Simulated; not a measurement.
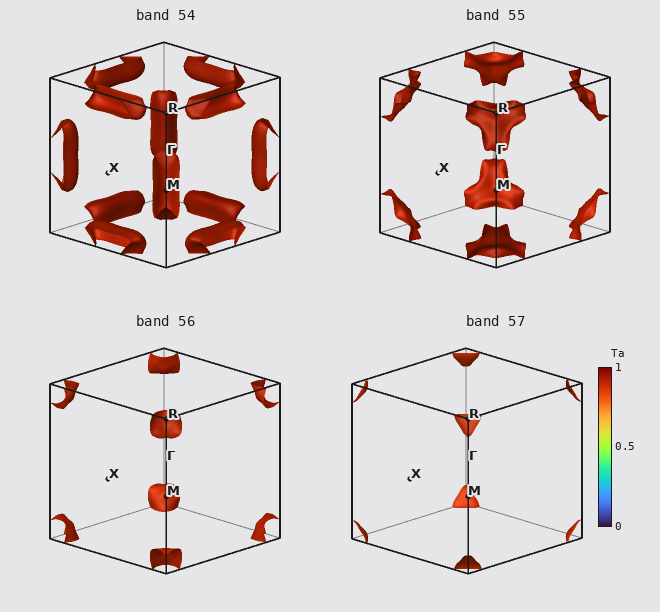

Fermi surface of Ta$_{3}$Sb (Pm-3n) (the four sheets of greatest area among seven bands), coloured by the weight of the states on Ta (Voronoi cells).

Level of theory: DFT PBE, scalar-relativistic, plane waves, PAW; levels and slopes on a dense k mesh at the converged density. No spin polarisation. Mesh 20×20×20, interpolated with the band slopes. Cell and positions as given, without relaxation (residual pressure 4 GPa).

On which elements do the states at the Fermi level lie?

Answer. Band 54: Ta (91 %) and Sb (9 %). Band 55: Ta (91 %) and Sb (9 %). Band 56: Ta (89 %) and Sb (11 %). Band 57: Ta (87 %) and Sb (13 %).

Spin-orbit coupling is left out; with Ta and Sb it can split, shift or remove sheets.

The run behind this (8 atoms in its input) took 2.4 min of wall time on 2 threads of Arm Neoverse N1, with a peak memory of 1.2 GiB. The host was shared with other jobs. The program was a development build.
